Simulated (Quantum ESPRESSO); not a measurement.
Electronic-structure run, with input and output: GaSb (part 2 of 2)

Continued. System: GaSb (F-43m, 2 atoms in the cell). Method: Kohn-Sham DFT of a periodic cell, PBE, spin-orbit coupling, PseudoDojo 0.4 FR PBE standard, no spin polarisation (Quantum ESPRESSO 7.5); cutoff 1088.45 eV, 8×8×8 k-mesh, fermi-dirac of 0.05 eV. The structure derives from an entry of the Crystallography Open Database.

Output, continued
```
   -21.1896 -21.1894 -21.1884 -21.1883 -19.9567 -19.9559 -19.9467 -19.9464
   -19.9447 -19.9446  -6.9666  -6.9528  -6.9407  -6.9341  -6.5278  -6.5007
    -6.4843  -6.4815  -6.4701  -6.4691  -1.2183  -1.2169   2.1286   2.2079
     5.1237   5.3241   6.3314   6.3599   9.9107   9.9586  12.1958  12.3558
    13.5197  13.5399  14.1949  14.1995  17.4342  17.4457  18.5547  18.5852
    18.8381  18.8813

          k =-0.0884-0.4419 0.4419 (  4659 PWs)   bands (ev):

   -21.1895 -21.1894 -21.1886 -21.1882 -19.9566 -19.9556 -19.9469 -19.9464
   -19.9447 -19.9446  -6.9679  -6.9529  -6.9402  -6.9332  -6.5297  -6.4946
    -6.4904  -6.4824  -6.4695  -6.4679  -1.1243  -1.1232   1.9901   2.0863
     4.7622   4.9691   6.6024   6.6236  10.0712  10.1203  12.9000  13.0577
    13.7035  13.7096  14.6186  14.6698  15.4898  15.5504  16.6025  16.6178
    18.8374  18.8426

          k = 0.0000-0.3536 0.3536 (  4672 PWs)   bands (ev):

   -21.1897 -21.1896 -21.1890 -21.1885 -19.9569 -19.9561 -19.9472 -19.9467
   -19.9450 -19.9448  -6.9640  -6.9528  -6.9405  -6.9362  -6.5257  -6.4974
    -6.4898  -6.4824  -6.4710  -6.4685  -1.6402  -1.6369   2.7505   2.8586
     5.0067   5.2299   7.0895   7.1117  10.2905  10.3734  12.8318  12.9472
    13.0481  13.1595  13.3575  13.4989  15.4621  15.4789  16.9570  17.0041
    18.9868  19.0754

          k = 0.5303 0.0000-0.0000 (  4672 PWs)   bands (ev):

   -21.1897 -21.1897 -21.1883 -21.1883 -19.9567 -19.9567 -19.9460 -19.9460
   -19.9450 -19.9450  -6.9595  -6.9595  -6.9378  -6.9378  -6.5161  -6.5161
    -6.4763  -6.4763  -6.4731  -6.4731  -1.3779  -1.3779   2.4938   2.4938
     5.8519   5.8519   6.1144   6.1144   9.2300   9.2300  10.1423  10.1423
    15.6486  15.6486  15.8819  15.8819  16.7280  16.7280  19.0085  19.0085
    19.5189  19.5189

          k =-0.0884-0.6187 0.6187 (  4677 PWs)   bands (ev):

   -21.1896 -21.1893 -21.1881 -21.1881 -19.9566 -19.9560 -19.9460 -19.9459
   -19.9448 -19.9446  -6.9663  -6.9562  -6.9384  -6.9342  -6.5259  -6.5078
    -6.4788  -6.4764  -6.4732  -6.4690  -0.8896  -0.8886   1.7923   1.8453
     5.2578   5.4205   5.9119   5.9474   9.4882   9.5313  10.4099  10.4663
    15.4933  15.6221  16.0034  16.0328  17.8641  17.9759  19.0261  19.0538
    19.2130  19.2646

          k =-0.0000-0.5303 0.5303 (  4660 PWs)   bands (ev):

   -21.1895 -21.1891 -21.1882 -21.1881 -19.9565 -19.9555 -19.9462 -19.9458
   -19.9448 -19.9448  -6.9699  -6.9540  -6.9390  -6.9315  -6.5316  -6.4999
    -6.4824  -6.4805  -6.4708  -6.4676  -0.7595  -0.7558   1.6547   1.7527
     4.6042   4.8077   6.1295   6.1523   9.7292   9.7572  12.1454  12.2801
    14.8455  15.0273  15.1618  15.2221  15.8671  15.9723  17.2929  17.3114
    20.4825  20.6626

          k =-0.7071 0.0000 0.0000 (  4720 PWs)   bands (ev):

   -21.1895 -21.1895 -21.1880 -21.1880 -19.9564 -19.9564 -19.9459 -19.9459
   -19.9445 -19.9445  -6.9615  -6.9615  -6.9364  -6.9364  -6.5176  -6.5176
    -6.4763  -6.4763  -6.4709  -6.4709  -0.6919  -0.6919   1.5222   1.5222
     5.6215   5.6215   5.8768   5.8768   9.2457   9.2457   9.5911   9.5911
    16.8946  16.8946  17.1585  17.1585  18.4635  18.4635  19.2092  19.2092
    19.9466  19.9551

          k = 0.3536 0.1768-0.0000 (  4687 PWs)   bands (ev):

   -21.1900 -21.1899 -21.1892 -21.1890 -19.9574 -19.9570 -19.9471 -19.9469
   -19.9455 -19.9453  -6.9589  -6.9519  -6.9426  -6.9394  -6.5196  -6.5050
    -6.4836  -6.4807  -6.4739  -6.4711  -2.1308  -2.1286   3.6860   3.7742
     5.8575   6.0933   6.9473   7.1094  10.4110  10.6830  11.2182  11.2719
    12.8148  12.8454  13.5544  13.6650  15.7229  15.7473  17.4358  17.4616
    17.7308  17.7858

          k =-0.2652-0.4419 0.6187 (  4669 PWs)   bands (ev):

   -21.1898 -21.1895 -21.1887 -21.1884 -19.9569 -19.9561 -19.9471 -19.9467
   -19.9449 -19.9447  -6.9646  -6.9524  -6.9408  -6.9361  -6.5259  -6.4991
    -6.4875  -6.4823  -6.4706  -6.4690  -1.5262  -1.5235   2.5318   2.6158
     5.2730   5.4892   6.5569   6.6896  10.5730  10.7733  11.7618  11.7904
    12.9548  13.0369  14.1102  14.1941  16.7290  16.8471  17.1606  17.2087
    18.6113  18.6295

          k =-0.1768-0.3536 0.5303 (  4638 PWs)   bands (ev):

   -21.1896 -21.1894 -21.1885 -21.1882 -19.9566 -19.9557 -19.9470 -19.9466
   -19.9446 -19.9445  -6.9669  -6.9524  -6.9404  -6.9346  -6.5286  -6.4935
    -6.4922  -6.4829  -6.4692  -6.4681  -1.1662  -1.1648   1.9489   2.0275
     5.1155   5.3224   6.3805   6.5005  10.5430  10.7194  11.7622  11.8005
    13.6307  13.8186  14.7733  14.8292  15.5709  15.6220  18.0967  18.1077
    18.5951  18.6190

          k =-0.1768-0.5303 0.7071 (  4659 PWs)   bands (ev):

   -21.1897 -21.1893 -21.1885 -21.1883 -19.9568 -19.9560 -19.9464 -19.9461
   -19.9451 -19.9448  -6.9662  -6.9541  -6.9392  -6.9348  -6.5270  -6.5036
    -6.4804  -6.4798  -6.4721  -6.4696  -1.2671  -1.2657   2.3164   2.3912
     5.2791   5.5232   5.8715   6.0451  10.2148  10.3739  10.9352  10.9639
    13.5734  13.6586  15.5733  15.7456  17.4276  17.4979  18.0045  18.0106
    19.6970  19.8081

          k =-0.0884-0.4419 0.6187 (  4659 PWs)   bands (ev):

   -21.1896 -21.1890 -21.1884 -21.1882 -19.9566 -19.9555 -19.9463 -19.9458
   -19.9450 -19.9447  -6.9702  -6.9537  -6.9381  -6.9321  -6.5327  -6.4968
    -6.4846  -6.4807  -6.4708  -6.4677  -0.8409  -0.8386   1.7675   1.8687
     4.7515   4.9778   5.7411   5.8532  10.5970  10.7306  12.2215  12.3738
    13.2208  13.2561  14.8445  14.9459  16.4947  16.6146  18.8373  18.9064
    19.3251  19.4058

          k =-0.0000-0.3536 0.5303 (  4667 PWs)   bands (ev):

   -21.1896 -21.1890 -21.1886 -21.1882 -19.9566 -19.9555 -19.9466 -19.9460
   -19.9450 -19.9447  -6.9697  -6.9533  -6.9386  -6.9323  -6.5323  -6.4926
    -6.4898  -6.4814  -6.4701  -6.4678  -1.0011  -1.0010   1.9591   2.0702
     4.6285   4.8571   6.0410   6.1567  10.8550  11.0199  12.6248  12.7340
    12.9634  13.0486  14.6262  14.6880  15.9065  16.0361  17.1687  17.1961
    20.1957  20.3094

          k =-0.7071 0.1768 0.0000 (  4668 PWs)   bands (ev):

   -21.1896 -21.1891 -21.1881 -21.1881 -19.9566 -19.9557 -19.9458 -19.9458
   -19.9449 -19.9446  -6.9690  -6.9552  -6.9376  -6.9330  -6.5302  -6.5034
    -6.4794  -6.4780  -6.4727  -6.4678  -0.6724  -0.6680   1.5493   1.6236
     5.1403   5.3842   5.5049   5.5081  10.1666  10.3434  10.5337  10.5581
    15.1507  15.3955  15.4011  15.4160  18.0624  18.4738  18.5659  18.6712
    19.6998  19.8634

          k =-0.7071 0.3536 0.0000 (  4648 PWs)   bands (ev):

   -21.1895 -21.1886 -21.1884 -21.1882 -19.9565 -19.9552 -19.9457 -19.9456
   -19.9453 -19.9450  -6.9721  -6.9538  -6.9366  -6.9314  -6.5355  -6.4921
    -6.4871  -6.4805  -6.4710  -6.4673  -0.6512  -0.6448   1.5999   1.7143
     4.7842   5.1115   5.2195   5.2361  11.7965  12.1849  12.6551  12.7016
    12.7188  12.8125  13.1089  13.1196  18.0817  18.5016  18.5331  18.6224
    19.7089  19.9335

     the Fermi energy is     8.5512 ev

!    total energy              =    -334.79393265 Ry
     estimated scf accuracy    <          1.5E-10 Ry
     smearing contrib. (-TS)   =      -0.00003339 Ry
     internal energy E=F+TS    =    -334.79389927 Ry

     The total energy is F=E-TS. E is the sum of the following terms:
     one-electron contribution =    -165.15134390 Ry
     hartree contribution      =     100.97856495 Ry
     xc contribution           =     -87.32144454 Ry
     ewald contribution        =    -183.29967578 Ry

     convergence has been achieved in   8 iterations

     Forces acting on atoms (cartesian axes, Ry/au):

     atom    1 type  1   force =    -0.00000000   -0.00000000   -0.00000000
     atom    2 type  2   force =     0.00000000    0.00000000    0.00000000

     Total force =     0.000000     Total SCF correction =     0.000000

     Computing stress (Cartesian axis) and pressure

          total   stress  (Ry/bohr**3)                   (kbar)     P=       24.42
   0.00016600   0.00000000   0.00000000           24.42        0.00        0.00
   0.00000000   0.00016600   0.00000000            0.00       24.42        0.00
   0.00000000   0.00000000   0.00016600            0.00        0.00       24.42

=------------------------------------------------------------------------------=
   JOB DONE.
=------------------------------------------------------------------------------=
```

File pp_potential.out
```
This program is part of the open-source Quantum ESPRESSO suite
     for quantum simulation of materials; please cite
         "P. Giannozzi et al., J. Phys.:Condens. Matter 21 395502 (2009);
         "P. Giannozzi et al., J. Phys.:Condens. Matter 29 465901 (2017);
         "P. Giannozzi et al., J. Chem. Phys. 152 154105 (2020);
          URL
     in publications or presentations arising from this work. More details at

     ./tmp/pwscf.save/

     IMPORTANT: XC functional enforced from input :
     Exchange-correlation= PBE
                           (   1   4   3   4   0   0   0)
     Any further DFT definition will be discarded
     Please, verify this is what you really want

     G-vector sticks info
     --------------------
     sticks:   dense  smooth     PW     G-vecs:    dense   smooth      PW
     Sum        1483    1483    433                37461    37461    5817

     Using Slab Decomposition

     Calling punch_plot, plot_num =  11
     Writing data to file  potential.dat
     Reading data from file  potential.dat

     Writing data to be plotted to file potential.cube
     Plot Type: 3D                     Output format: Gaussian cube

=------------------------------------------------------------------------------=
   JOB DONE.
=------------------------------------------------------------------------------=
```

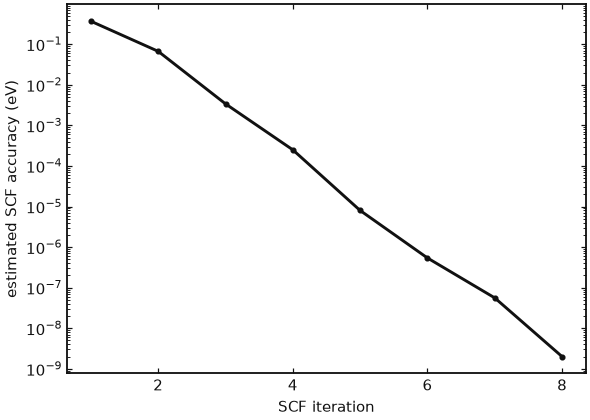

Convergence of the self-consistent field: estimated SCF accuracy against the iteration. The field takes 8 iterations in all.

The run was set up as follows.

The input
```
&CONTROL
  calculation = 'scf'
  prefix = 'pwscf'
  outdir = './tmp'
  pseudo_dir = './pseudo'
  tprnfor = .true.
  tstress = .true.
  disk_io = 'low'
/
&SYSTEM
  ibrav = 0
  A = 4.32607929
  nat = 2
  ntyp = 2
  ecutwfc = 80
  nbnd = 42
  occupations = 'smearing'
  smearing = 'fd'
  degauss = 0.00367493
  noncolin = .true.
  lspinorb = .true.
/
&ELECTRONS
  conv_thr = 4d-10
  electron_maxstep = 120
  mixing_beta = 0.5
/
ATOMIC_SPECIES
Sb   121.7600 Sb.upf
Ga    69.7230 Ga.upf
CELL_PARAMETERS alat
   0.0000000000    0.7071067807    0.7071067807
   0.7071067807    0.0000000000    0.7071067807
   0.7071067807    0.7071067807    0.0000000000
ATOMIC_POSITIONS alat
Sb     1.0606601711    1.0606601711    1.0606601711
Ga     0.0000000000    0.0000000000    0.0000000000
K_POINTS automatic
8 8 8 0 0 0
```

File pp_density.in
```
&INPUTPP
  prefix = 'pwscf'
  outdir = './tmp'
  filplot = 'density.dat'
  plot_num = 0
/
&PLOT
  nfile = 1
  filepp(1) = 'density.dat'
  iflag = 3
  output_format = 6
  fileout = 'density.cube'
/
```

File pp_potential.in
```
&INPUTPP
  prefix = 'pwscf'
  outdir = './tmp'
  filplot = 'potential.dat'
  plot_num = 11
/
&PLOT
  nfile = 1
  filepp(1) = 'potential.dat'
  iflag = 3
  output_format = 6
  fileout = 'potential.cube'
/
```

File bands.in
```
&CONTROL
  calculation = 'bands'
  prefix = 'pwscf'
  outdir = './tmp'
  pseudo_dir = './pseudo'
  disk_io = 'low'
  verbosity = 'high'
/
&SYSTEM
  ibrav = 0
  A = 4.32607929
  nat = 2
  ntyp = 2
  ecutwfc = 80
  nbnd = 42
  occupations = 'smearing'
  smearing = 'fd'
  degauss = 0.00367493
  noncolin = .true.
  lspinorb = .true.
/
&ELECTRONS
  conv_thr = 1d-08
  electron_maxstep = 120
  mixing_beta = 0.5
  diago_full_acc = .true.
  startingwfc = 'random'
/
ATOMIC_SPECIES
Sb   121.7600 Sb.upf
Ga    69.7230 Ga.upf
CELL_PARAMETERS alat
   0.0000000000    0.7071067807    0.7071067807
   0.7071067807    0.0000000000    0.7071067807
   0.7071067807    0.7071067807    0.0000000000
ATOMIC_POSITIONS alat
Sb     1.0606601711    1.0606601711    1.0606601711
Ga     0.0000000000    0.0000000000    0.0000000000
K_POINTS crystal
60
 0.0000000000  0.0000000000  0.0000000000 1
 0.0625000000  0.0000000000  0.0625000000 1
 0.1250000000  0.0000000000  0.1250000000 1
 0.1875000000  0.0000000000  0.1875000000 1
 0.2500000000  0.0000000000  0.2500000000 1
 0.3125000000  0.0000000000  0.3125000000 1
 0.3750000000  0.0000000000  0.3750000000 1
 0.4375000000  0.0000000000  0.4375000000 1
 0.5000000000  0.0000000000  0.5000000000 1
 0.5000000000  0.0625000000  0.5625000000 1
 0.5000000000  0.1250000000  0.6250000000 1
 0.5000000000  0.1875000000  0.6875000000 1
 0.5000000000  0.2500000000  0.7500000000 1
 0.4375000000  0.3125000000  0.7500000000 1
 0.3750000000  0.3750000000  0.7500000000 1
 0.3375000000  0.3375000000  0.6750000000 1
 0.3000000000  0.3000000000  0.6000000000 1
 0.2625000000  0.2625000000  0.5250000000 1
 0.2250000000  0.2250000000  0.4500000000 1
 0.1875000000  0.1875000000  0.3750000000 1
 0.1500000000  0.1500000000  0.3000000000 1
 0.1125000000  0.1125000000  0.2250000000 1
 0.0750000000  0.0750000000  0.1500000000 1
 0.0375000000  0.0375000000  0.0750000000 1
 0.0000000000  0.0000000000  0.0000000000 1
 0.0625000000  0.0625000000  0.0625000000 1
 0.1250000000  0.1250000000  0.1250000000 1
 0.1875000000  0.1875000000  0.1875000000 1
 0.2500000000  0.2500000000  0.2500000000 1
 0.3125000000  0.3125000000  0.3125000000 1
 0.3750000000  0.3750000000  0.3750000000 1
 0.4375000000  0.4375000000  0.4375000000 1
 0.5000000000  0.5000000000  0.5000000000 1
 0.5250000000  0.4500000000  0.5250000000 1
 0.5500000000  0.4000000000  0.5500000000 1
 0.5750000000  0.3500000000  0.5750000000 1
 0.6000000000  0.3000000000  0.6000000000 1
 0.6250000000  0.2500000000  0.6250000000 1
 0.5833333333  0.2500000000  0.6666666667 1
 0.5416666667  0.2500000000  0.7083333333 1
 0.5000000000  0.2500000000  0.7500000000 1
 0.5000000000  0.2857142857  0.7142857143 1
 0.5000000000  0.3214285714  0.6785714286 1
 0.5000000000  0.3571428571  0.6428571429 1
 0.5000000000  0.3928571429  0.6071428571 1
 0.5000000000  0.4285714286  0.5714285714 1
 0.5000000000  0.4642857143  0.5357142857 1
 0.5000000000  0.5000000000  0.5000000000 1
 0.4821428571  0.4821428571  0.5357142857 1
 0.4642857143  0.4642857143  0.5714285714 1
 0.4464285714  0.4464285714  0.6071428571 1
 0.4285714286  0.4285714286  0.6428571429 1
 0.4107142857  0.4107142857  0.6785714286 1
 0.3928571429  0.3928571429  0.7142857143 1
 0.3750000000  0.3750000000  0.7500000000 1
 0.6250000000  0.2500000000  0.6250000000 1
 0.5937500000  0.1875000000  0.5937500000 1
 0.5625000000  0.1250000000  0.5625000000 1
 0.5312500000  0.0625000000  0.5312500000 1
 0.5000000000  0.0000000000  0.5000000000 1
```

Run as:
```bash
OMP_NUM_THREADS=1 pw.x -in pw.in > pw.out
OMP_NUM_THREADS=1 pp.x -in pp_density.in > pp_density.out
OMP_NUM_THREADS=1 pp.x -in pp_potential.in > pp_potential.out
OMP_NUM_THREADS=1 pw.x -in bands.in > bands.out
```

Key numbers

| quantity | value |
| --- | --- |
| outcome | converged |
| space group (tolerance 0.01 Å) | F-43m (216) |
| electrons treated | 28 |
| free energy | −4555.1035 eV |
| Fermi energy | 8.551 eV |
| gap on the k-point mesh | none (metallic) |
| pressure | 2.44 GPa |
| largest force (length of the vector) | under 0.001 eV/Å |
| hardware | 1 thread of Arm Neoverse V2, 24 GiB of memory available, shared host |
| wall time | 12 min |
| peak memory | 0.42 GiB |
